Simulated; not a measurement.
# SnS2: stress in a strained cell

SnS2 is deformed so: zz strain of +1 %. What stress and forces result, by LAPW, PAW and all-electron datasets made for the crystal?

Program: an electronic-structure code. Level of theory: DFT LDA, scalar-relativistic. These are calculated values, not measurements.

## (1) The system as given

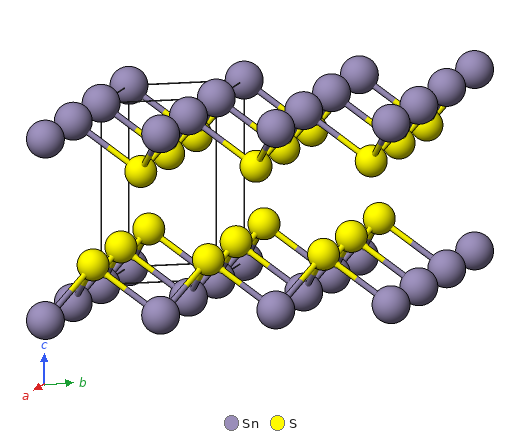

The starting structure, seen slightly off an axis (tin purple, sulfur yellow). 3×3×1 cells are drawn. Atoms on the faces are drawn again on the opposite ones.

Structure file:

```
CELL_PARAMETERS angstrom
3.59830 0.00000 0.00000
-1.79915 3.11622 0.00000
0.00000 0.00000 5.49400
ATOMIC_POSITIONS crystal
Sn 0.00000 0.00000 0.00000
S 0.66667 0.33333 0.26390
S 0.33333 0.66667 0.73610
```

Atoms are numbered in the order of the input: Sn1, S2, S3.

## (2) After the deformation

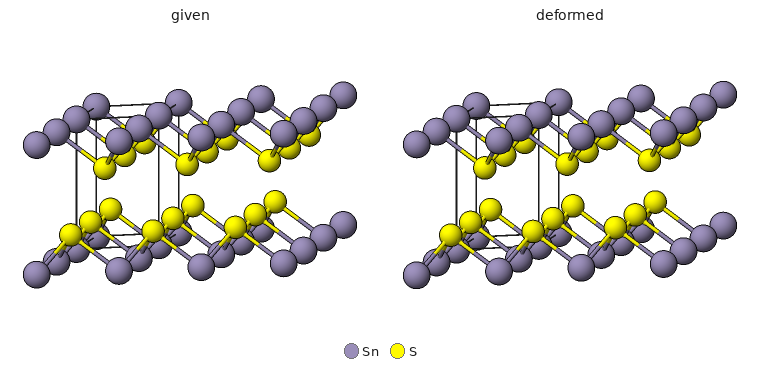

Given and deformed, at one scale.

Space group P-3m1 before, P-3m1 after.

## (3) All-electron LAPW

input.yaml reads:

```yaml
crystal:
  lattice:
    - [3.5983003419, 0.0, 0.0]
    - [-1.7991501709, 3.1162195065, 0.0]
    - [0.0, 0.0, 5.54894]
  atoms:
    - { symbol: Sn, position: [0.0, 0.0, 0.0] }
    - { symbol: S, position: [0.6666666667, 0.3333333333, 0.2639] }
    - { symbol: S, position: [0.3333333333, 0.6666666667, 0.7361] }
kpoints:
  mp_grid: { grid: [8, 8, 5] }
  band_path:
    path:
      - [0.0, 0.0, 0.0]
      - [0.5, 0.0, 0.0]
      - [0.3333333333, 0.3333333333, 0.0]
      - [0.0, 0.0, 0.0]
      - [0.0, 0.0, 0.5]
      - [0.5, 0.0, 0.5]
      - [0.3333333333, 0.3333333333, 0.5]
      - [0.0, 0.0, 0.5]
      - [0.5, 0.0, 0.5]
    npoints: 5
scf:
  occupations: { method: fermi_dirac, width: 0.01 }
hamiltonian:
  xc: lda
  pseudopotentials: { kind: all_electron, lapw: { basis_error: 0.001 } }
output:
  forces: true
  stress: true
  eigenvalues: true
```

The run is started by

```sh
$ dft run input.yaml --threads 1 --pin off --max-ram 4096MiB --backend cpu --events-out ev --progress --plain --runs-dir out
```

Standard output, shortened:

```text
LAPW: plane waves up to 7.974 Å⁻¹, error target 1.0e-3 eV per atom; small_component_spin mean_spin; S in spheres of 1.108 Å, 14 of its electrons in bands, Dirac shells []; Sn in spheres of 1.434 Å, 22 of its electrons in bands, Dirac shells []
[...]
Pseudopotentials: kind: all_electron
Pseudopotential: Sn, LAPW, valence charge 22, Koelling and Harmon's equation, gaussian nucleus
Pseudopotential: S, LAPW, valence charge 14, Koelling and Harmon's equation, gaussian nucleus
Functional definition: SPW92
[...]
Crystal: 3 atoms, lattice volume = 62.221 Å³
Basis set: ecut = 242.2794599967608 eV, 537 PW (Γ), exchange–correlation at level 2
Bands: 30, of which v1, the nominal top of the filled ones, is band 25 counted from 1 (24 counted from 0)
Symmetry: 12 space group operations
Space group: P-3m1 (ITA 164), of the structure as read, at distance tolerance 4.0e-5 Å
k-points: 40 of 320
[...]
SCF iter   1: F=—  HF=-189607.081050 eV  |F-HF|=—  |Δ(HF+E_count)|=         —  Δρ=3.69e-2  dr2=1.26e0  ethr=2.52e-3  ⟨swp⟩=2.0  Hψ=8226  notcnv=0
[...]
the basis was enlarged: its passes take 77.4 KiB over the memory plan, 1 of 1 planned eigensolver slots
[...]
SCF iter   8: F=-189606.561771 eV  HF=-189606.561771 eV  |F-HF|=3.17e-9  |Δ(HF+E_count)|=   3.09e-7  Δρ=5.73e-6  dr2=2.71e-8  ethr=9.01e-10  ⟨swp⟩=3.0  Hψ=3341  notcnv=0
[...]
NSCF: frozen V_eff on 41 k-points
SCF converged after 8 iterations
Free energy (F): -189606.561771 eV
[...]
E sigma→0 (E₀):  -189606.561771 eV
Fermi energy:    10.202651 eV
[...]
--- Forces (eV/Å), atoms counted from 1 ---
  atom   1  Sn     0.00000000    -0.00000000     0.00000000
  atom   2  S      0.00000000     0.00000000     0.10802174
  atom   3  S     -0.00000000    -0.00000000    -0.10802174
[...]
--- Stress (GPa, compression-positive) ---
        2.641285      -0.000000      -0.000000
       -0.000000       2.641285      -0.000000
       -0.000000      -0.000000       2.176652
  P = ⅓ Tr σ = 2.4864 GPa (24.864 kbar)
--- Band table (eV; the first three rows and the last of 40) ---
[...]
```

It took 27 s on 1 thread of Intel Xeon Platinum 8488C (Sapphire Rapids), shared host; peak memory 0.41 GiB.

Result: pressure 2.49 GPa; gap 1.08 eV; largest force 0.108 eV/Å.

## (4) PAW with frozen cores

input.yaml reads:

```yaml
crystal:
  lattice:
    - [3.5983003419, 0.0, 0.0]
    - [-1.7991501709, 3.1162195065, 0.0]
    - [0.0, 0.0, 5.54894]
  atoms:
    - { symbol: Sn, position: [0.0, 0.0, 0.0] }
    - { symbol: S, position: [0.6666666667, 0.3333333333, 0.2639] }
    - { symbol: S, position: [0.3333333333, 0.6666666667, 0.7361] }
kpoints:
  mp_grid: { grid: [8, 8, 5] }
scf:
  occupations: { method: fermi_dirac, width: 0.01 }
hamiltonian:
  xc: lda
  pseudopotentials: { kind: paw }
output:
  forces: true
  stress: true
  eigenvalues: true
  efg: { contact_densities: true }
```

The run is started by

```sh
$ dft run input.yaml --threads 1 --pin off --max-ram 4096MiB --backend cpu --events-out ev --progress --plain --runs-dir out
```

Standard output:

```text
Sn: output.efg is read without spin–orbit coupling, which moves field gradients at and beside such atoms by some per cent and up to a factor of two; PAW files take it under magnetization.noncollinear and magnetization.spin_orbit
Engine: dft
Pseudopotentials: kind: paw
Pseudopotential: Sn, paw, valence charge 14, recommended cutoff 420 eV (normal)
Pseudopotential: S, paw, valence charge 6, recommended cutoff 420 eV (normal)
[... 1 set-up line as earlier in the session ...]
  exchange = slater_x
  correlation = pw_c
Crystal: 3 atoms, lattice volume = 62.221 Å³
Basis set: ecut = 420 eV, 1183 PW (Γ)
Bands: 17, of which v1, the nominal top of the filled ones, is band 13 counted from 1 (12 counted from 0)
[... 2 set-up lines as earlier in the session ...]
k-points: 40 of 320
Non-local potential: Sn, projectors of the file, l = 0: 2, l = 1: 2, l = 2: 2, l = 3: 2
Non-local potential: S, projectors of the file, l = 0: 2, l = 1: 2, l = 2: 2
PAW form: soft (Blöchl's): semilocal exchange-correlation on the pseudo side does not see the compensation charge
PAW frozen core: Sn, regenerated for the run's functional, and the local potential with it (the file was generated under x = pbe(κ = 0.804, μ = 0.2195149727645171), c = pbe(β = 0.06672455060314922))
PAW frozen core: S, regenerated for the run's functional, and the local potential with it (the file was generated under x = pbe(κ = 0.804, μ = 0.2195149727645171), c = pbe(β = 0.06672455060314922))
PAW one-centre angular grid: Sn, 590 points (default); XC on 64 Gauss nodes
PAW one-centre angular grid: S, 110 points (default); XC on 64 Gauss nodes
Initial density: superposition of atomic densities (neutral atoms: chi_scale 0, normalization atom), corrected by the library's trained network
Initial wavefunctions: pseudopotential atomic-orbital guess
Functional: x = slater, c = lda
SCF iter   1: F=—  HF=-7619.797235 eV  |F-HF|=—  |Δ(HF+E_count)|=         —  Δρ=7.76e-3  dr2=3.76e-2  ethr=1.77e-3  ⟨swp⟩=6.6  Hψ=4098  notcnv=0
preconditioner: auto → Resta (q_TF=auto, 2.359 Å⁻¹)  ε∞=3.2  [insulator: Δε(μ)=1.025 eV  Ē_g=16.103 eV  σ=0.010 eV  W_gap=1.00  n_scr=22 (ndim 8)  ℏωp=24.0 eV  f_vac=0.009  D(μ)=0.00/eV (n_scr^D=0)  ε∞_Penn≈3.2]
SCF iter   2: F=—  HF=-7619.785412 eV  |F-HF|=—  |Δ(HF+E_count)|=   1.18e-2  Δρ=3.63e-3  dr2=5.36e-3  ethr=1.45e-4  ⟨swp⟩=2.4  Hψ=1219  notcnv=0
SCF iter   3: F=—  HF=-7619.783647 eV  |F-HF|=—  |Δ(HF+E_count)|=   1.76e-3  Δρ=6.82e-4  dr2=2.21e-4  ethr=2.06e-5  ⟨swp⟩=2.0  Hψ=1360  notcnv=0
SCF iter   4: F=—  HF=-7619.783593 eV  |F-HF|=—  |Δ(HF+E_count)|=   5.36e-5  Δρ=1.94e-4  dr2=1.93e-5  ethr=8.49e-7  ⟨swp⟩=2.0  Hψ=1246  notcnv=0
SCF iter   5: F=—  HF=-7619.783594 eV  |F-HF|=—  |Δ(HF+E_count)|=   5.26e-7  Δρ=3.45e-5  dr2=9.02e-7  ethr=7.41e-8  ⟨swp⟩=2.2  Hψ=1160  notcnv=0
SCF iter   6: F=-7619.783594 eV  HF=-7619.783594 eV  |F-HF|=2.02e-8  |Δ(HF+E_count)|=   1.70e-7  Δρ=8.91e-6  dr2=5.44e-8  ethr=3.85e-10  ⟨swp⟩=6.1  Hψ=3402  notcnv=0
SCF 1 converged in 6 iterations: F = -7619.783594 eV  dr2 = 5.44e-8
SCF converged after 6 iterations
Free energy (F): -7619.783594 eV
Harris-Foulkes:  -7619.783594 eV  (|F-HF|=2.02e-8)
Internal energy: -7619.783594 eV  (E = F + TS)
E sigma→0 (E₀):  -7619.783594 eV
Fermi energy:    8.360776 eV
--- Per-component energies (eV) ---
  E_band       = -95.349616
  E_kinetic    = 404.849752
  E_local      = -1417.996597  (includes V_loc(G=0)·N_el)
  E_nonlocal   = 33.532250
  E_hartree    = 766.683717
  E_xc         = -570.784612
  E_vxc        = -273.639924  (∫ρ·V_xc dr)
  E_paw        = -5138.513533  (= ΣΔE_a)
  E_vpaw       = -375.462852  (= ΣTr[D̂ρ^β])
  E_aug_tail   = 0.000002  (compensation charges beyond the density's cutoff)
  E_ewald      = -1698.285867
  E_core_change = 0.731293  (= ΣΔE_core)
  E_smearing   = -0.000000  (= −TS)
  E_closure    = 0.000000  (closes the sum)
  Σ components = -7619.783594   (vs F -7619.783594, Δ=0.00e0)
--- Forces (eV/Å), atoms counted from 1 ---
  atom   1  Sn     0.00000000    -0.00000000     0.00000000
  atom   2  S      0.00000000     0.00000000     0.10958331
  atom   3  S      0.00000000     0.00000000    -0.10958331
  max |Σ_I F_I| component: 1.85e-17 eV/Å
--- Stress (GPa, compression-positive) ---
        2.642390       0.000000      -0.000000
        0.000000       2.642390      -0.000000
       -0.000000      -0.000000       2.180678
  P = ⅓ Tr σ = 2.4885 GPa (24.885 kbar)
--- PAW observables at the nuclei: V_zz in 10²¹ V/m², potentials from the cell's mean, atoms counted from 1 ---
  atom   1  Sn V_zz =    +0.951272   η = 0.0000   by run symmetry: allowed
            electrostatic potential = -8170.784371 V   contact ρ = 1231387.558220 e/Å³
  atom   2  S  V_zz =    -3.991978   η = 0.0000   by run symmetry: allowed
            electrostatic potential = -1635.677364 V   contact ρ = 19608.788463 e/Å³
  atom   3  S  V_zz =    -3.991978   η = 0.0000   by run symmetry: allowed
            electrostatic potential = -1635.677364 V   contact ρ = 19608.788463 e/Å³
--- Band table (eV; the first three rows and the last of 40) ---
  k-point 0: bands = ["-13.3937", "-13.3937", "-13.3369", "-13.3054", "-13.3054", "-6.6915", "-4.2621", "1.3672", "6.8647", "6.8647", "7.0755", "7.0755", "7.8292", "9.4286", "10.9881", "12.9517", "12.9517"]
  k-point 1: bands = ["-13.3937", "-13.3937", "-13.3367", "-13.3054", "-13.3054", "-6.6002", "-4.4926", "1.8330", "6.7810", "6.7810", "6.8502", "7.1943", "7.1943", "10.1140", "11.0511", "12.7830", "12.7830"]
  k-point 2: bands = ["-13.3937", "-13.3937", "-13.3363", "-13.3055", "-13.3055", "-6.4122", "-4.8802", "2.8340", "5.4588", "6.7063", "6.7063", "7.3280", "7.3280", "10.7858", "11.1391", "12.5338", "12.5338"]
  k-point 39: bands = ["-13.4444", "-13.3977", "-13.3230", "-13.2928", "-13.2722", "-4.0474", "-3.7988", "0.1605", "2.8327", "3.2326", "4.0010", "6.9996", "7.3168", "10.4358", "12.7018", "13.0041", "14.3915"]
```

Wall time 4.1 s (1 thread of Intel Xeon Platinum 8488C (Sapphire Rapids), shared host); peak memory 0.44 GiB.

Result: pressure 2.49 GPa; gap on the k mesh 1.08 eV; largest force 0.110 eV/Å; Vzz Sn1 0.95 (η = 0.00), S2 -3.99 (η = 0.00) (10²¹ V/m²).

## (5) All-electron PAW on datasets made for the crystal

input.yaml, as its differences from that of step 4:

```diff
@@ -15,3 +15,3 @@
   xc: lda
-  pseudopotentials: { kind: paw }
+  pseudopotentials: { kind: all_electron, datasets: crystal }
 output:
```

The run is started by

```sh
$ dft run input.yaml --threads 1 --pin off --max-ram 4096MiB --backend cpu --events-out ev --progress --plain --runs-dir out
```

Standard output:

```text
hamiltonian.pseudopotentials.datasets: crystal makes datasets for this crystal and solves the spheres of its atoms anew in each pass: cutoff 260.0 eV, the density's 1040.0 eV; for an error of 0.50 meV an atom under PBE, 1.5 meV for the cell; an energy difference from a run of another recipe may be off by several times the error for the cell, under r2SCAN by more, where some 0.1 meV an atom stays at smaller errors; S in spheres of 1.164 Å, 6 of its electrons in bands; Sn in spheres of 1.376 Å, 14 of its electrons in bands, 8 on its site; only band paths and densities of states list, in semicore columns, the levels of the semicore shells that are solved separately: 4s of Sn, 4p of Sn
Sn: output.efg is read without spin–orbit coupling, which moves field gradients at and beside such atoms by some per cent and up to a factor of two; PAW files take it under magnetization.noncollinear and magnetization.spin_orbit
[... 2 set-up lines as earlier in the session ...]
Pseudopotential: Sn, paw, valence charge 22, recommended cutoff 260 eV (normal), Koelling and Harmon's equation, gaussian nucleus
Pseudopotential: S, paw, valence charge 6, recommended cutoff 260 eV (normal), Koelling and Harmon's equation, gaussian nucleus
[... 3 set-up lines as earlier in the session ...]
Crystal: 3 atoms, lattice volume = 62.221 Å³
Basis set: ecut = 260 eV, 591 PW (Γ)
Bands: 17, of which v1, the nominal top of the filled ones, is band 13 counted from 1 (12 counted from 0)
[... 2 set-up lines as earlier in the session ...]
k-points: 40 of 320
Non-local potential: Sn, projectors of the file, l = 0: 1, l = 1: 1, l = 2: 2
Non-local potential: S, projectors of the file, l = 0: 1, l = 1: 1, l = 2: 2
[... 1 set-up line as earlier in the session ...]
PAW one-centre angular grid: Sn, 590 points (default); XC on its mesh's 1863 points in the sphere
PAW one-centre angular grid: S, 110 points (default); XC on its mesh's 1933 points in the sphere
Initial density: superposition of atomic densities (neutral atoms: chi_scale 0, normalization atom)
[... 2 set-up lines as earlier in the session ...]
iter 1 solved again at ethr=5.07e-3 eV; its pass at ethr=1.00e-1 eV (dr2=1.32e0 eV) is discarded
SCF iter   1: F=—  HF=-189606.999919 eV  |F-HF|=—  |Δ(HF+E_count)|=         —  Δρ=3.87e-2  dr2=1.38e0  ethr=5.07e-3  ⟨swp⟩=3.2  Hψ=3594  notcnv=0
preconditioner: auto → Resta (q_TF=auto, 2.359 Å⁻¹)  ε∞=3.3  [insulator: Δε(μ)=1.532 eV  Ē_g=15.751 eV  σ=0.010 eV  W_gap=1.00  n_scr=22 (ndim 8)  ℏωp=24.0 eV  f_vac=0.000  D(μ)=0.00/eV (n_scr^D=0)  ε∞_Penn≈3.3]
SCF iter   2: F=—  HF=-189606.622605 eV  |F-HF|=—  |Δ(HF+E_count)|=   3.77e-1  Δρ=1.69e-2  dr2=1.86e-1  ethr=5.07e-3  ⟨swp⟩=3.0  Hψ=1482  notcnv=0  defer=3
iter 3 solved again at ethr=4.76e-5 eV; its pass at ethr=7.16e-4 eV (dr2=1.24e-2 eV) is discarded
SCF iter   3: F=—  HF=-189606.564465 eV  |F-HF|=—  |Δ(HF+E_count)|=   5.81e-2  Δρ=4.93e-3  dr2=1.23e-2  ethr=4.76e-5  ⟨swp⟩=3.0  Hψ=3372  notcnv=0  defer=13
SCF iter   4: F=—  HF=-189606.561667 eV  |F-HF|=—  |Δ(HF+E_count)|=   2.80e-3  Δρ=1.22e-3  dr2=6.93e-4  ethr=4.72e-5  ⟨swp⟩=3.3  Hψ=1718  notcnv=0  defer=12
SCF iter   5: F=—  HF=-189606.562748 eV  |F-HF|=—  |Δ(HF+E_count)|=   1.08e-3  Δρ=3.37e-4  dr2=7.10e-5  ethr=2.66e-6  ⟨swp⟩=3.4  Hψ=1755  notcnv=0  defer=9
SCF iter   6: F=—  HF=-189606.562744 eV  |F-HF|=—  |Δ(HF+E_count)|=   4.17e-6  Δρ=1.11e-4  dr2=6.68e-6  ethr=2.73e-7  ⟨swp⟩=3.1  Hψ=1425  notcnv=0  defer=6
SCF iter   7: F=—  HF=-189606.562747 eV  |F-HF|=—  |Δ(HF+E_count)|=   3.95e-6  Δρ=2.06e-5  dr2=2.83e-7  ethr=2.57e-8  ⟨swp⟩=3.1  Hψ=1403  notcnv=0  defer=4
SCF iter   8: F=-189606.562747 eV  HF=-189606.562747 eV  |F-HF|=1.05e-9  |Δ(HF+E_count)|=   2.01e-7  Δρ=7.56e-6  dr2=4.69e-8  ethr=1.09e-9  ⟨swp⟩=3.0  Hψ=1586  notcnv=0  defer=2
SCF 1 converged in 8 iterations: F = -189606.562744 eV  dr2 = 4.69e-8
  Residual-converged pass: ⟨swp⟩=3.5  Hψ=1468  notcnv=0  max |occ|·‖R‖ = 6.4e-6 eV (tolerance 6.5e-6 eV)  dr2=4.69e-8  dr2_onsite=1.46e-8  max |Δocc| = 0.0e0
SCF converged after 8 iterations
Free energy (F): -189606.562744 eV
Harris-Foulkes:  -189606.562744 eV  (|F-HF|=1.05e-9)
Internal energy: -189606.562744 eV  (E = F + TS)
E sigma→0 (E₀):  -189606.562744 eV
Past the cutoff: the bands carry plane waves up to 1.75 times it, of which those up to 1.5 times it add -0.000166 eV an atom, each by itself; the spheres take 0.000243 eV an atom off the energy for waves past 1.75 times it
By the cutoff:   a pressure is off by up to 0.007 GPa (1.2 times the spheres' own share and the shells' term, over an atom's volume, and 0.004 GPa: a bound that held against runs at twice the plane waves)
Past the cutoffs: a stress includes 0.0010 GPa for waves and charges beyond them, in addition to the slope of what the spheres take
In the spheres:  the bands' charges fall short by 1.2e-7 e at most (sound up to 1e-3), those of shells solved beside the bands by 1.7e-8 e (sound up to 5e-4)
Fermi energy:    10.202640 eV
--- Per-component energies (eV) ---
  The terms above E_closure are by the made datasets' own strengths, without shells solved beside the bands.
--- Forces (eV/Å), atoms counted from 1 ---
  atom   1  Sn     0.00000000     0.00000000     0.00000000
  atom   2  S     -0.00000000    -0.00000000     0.10816703
  atom   3  S      0.00000000     0.00000000    -0.10816703
  max |Σ_I F_I| component: 2.78e-17 eV/Å
--- Stress (GPa, compression-positive) ---
        2.638804       0.000000      -0.000000
        0.000000       2.638804      -0.000000
       -0.000000      -0.000000       2.175100
  P = ⅓ Tr σ = 2.4842 GPa (24.842 kbar)
  It holds what live shells' own plane waves past their cutoff add
--- PAW observables at the nuclei: V_zz in 10²¹ V/m², potentials from the cell's mean, atoms counted from 1 ---
  atom   1  Sn V_zz =    +0.944274   η = 0.0000   by run symmetry: allowed
            electrostatic potential = -8166.637593 V   contact ρ = 1231270.096570 e/Å³
  atom   2  S  V_zz =    -3.994264   η = 0.0000   by run symmetry: allowed
            electrostatic potential = -1632.399980 V   contact ρ = 19626.560349 e/Å³
  atom   3  S  V_zz =    -3.994264   η = 0.0000   by run symmetry: allowed
            electrostatic potential = -1632.399980 V   contact ρ = 19626.560349 e/Å³
--- Band table (eV; the first three rows and the last of 40) ---
  k-point 0: bands = ["-11.5462", "-11.5462", "-11.4890", "-11.4573", "-11.4573", "-4.8461", "-2.4170", "3.2079", "8.7077", "8.7077", "8.9194", "8.9194", "9.6683", "11.2776", "12.8323"]
  k-point 1: bands = ["-11.5462", "-11.5462", "-11.4888", "-11.4573", "-11.4573", "-4.7546", "-2.6478", "3.6738", "8.6241", "8.6241", "8.6914", "9.0382", "9.0382", "11.9613", "12.8954"]
  k-point 2: bands = ["-11.5462", "-11.5462", "-11.4885", "-11.4574", "-11.4574", "-4.5663", "-3.0360", "4.6743", "7.3013", "8.5494", "8.5494", "9.1721", "9.1721", "12.6338", "12.9830"]
  k-point 39: bands = ["-11.5979", "-11.5513", "-11.4740", "-11.4435", "-11.4242", "-2.2018", "-1.9534", "2.0054", "4.6757", "5.0760", "5.8440", "8.8419", "9.1590", "12.2795", "14.5455"]
```

Run time: 13 s. Hardware: 1 thread of Intel Xeon Platinum 8488C (Sapphire Rapids), shared host; peak memory 0.61 GiB.

Result: pressure 2.48 GPa; gap on the k mesh 1.08 eV; largest force 0.108 eV/Å; Vzz Sn1 0.94 (η = 0.00), S2 -3.99 (η = 0.00) (10²¹ V/m²).

## (6) Stress and forces compared

Stress (GPa, compression positive):

```tsv
method	xx	yy	zz	yz	xz	xy
LAPW	2.64	2.64	2.18	0.00	0.00	0.00
PAW	2.64	2.64	2.18	0.00	0.00	0.00
crystal datasets	2.64	2.64	2.18	0.00	0.00	0.00
```

Forces (eV/Å):

```tsv
atom	LAPW x	LAPW y	LAPW z	PAW x	PAW y	PAW z	crystal datasets x	crystal datasets y	crystal datasets z
Sn1	0.000	0.000	0.000	0.000	0.000	0.000	0.000	0.000	0.000
S2	0.000	0.000	0.108	0.000	0.000	0.110	0.000	0.000	0.108
S3	0.000	0.000	-0.108	0.000	0.000	-0.110	0.000	0.000	-0.108
```

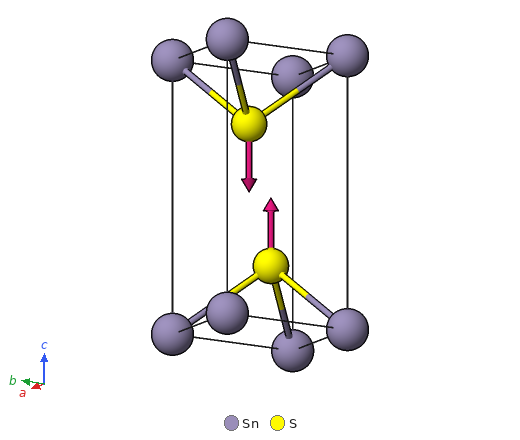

Forces of the LAPW run as arrows; the longest is 0.108 eV/Å.

| method | pressure (GPa) | gap on the k mesh (eV) | largest force (eV/Å) | Vzz Sn1 (10²¹ V/m²) | Vzz S2 (10²¹ V/m²) | SCF cycles, by the record's count |
| --- | --- | --- | --- | --- | --- | --- |
| LAPW | 2.49 | 1.08 | 0.108 | – | – | 8 |
| PAW | 2.49 | 1.08 | 0.110 | 0.95 | -3.99 | 6 |
| crystal datasets | 2.48 | 1.08 | 0.108 | 0.94 | -3.99 | 8 |

## (7) Summary of results

| quantity | value |
| --- | --- |
| pressure | LAPW 2.49, PAW 2.49, crystal datasets 2.48 GPa |
| largest shear or deviatoric stress (LAPW) | 0.31 GPa |

What this shows: The largest part of the stress beyond the pressure is 0.31 GPa in size, in the zz component; the atoms are carried along and not relaxed. No run of the undeformed cell stands beside it, so pressure and stress hold what the given cell had before the change, as far as its symmetry allows. PAW: stress within 0.01 GPa of LAPW, forces within 2 meV/Å. Crystal datasets: stress within 0.01 GPa of LAPW, forces within 1 meV/Å.
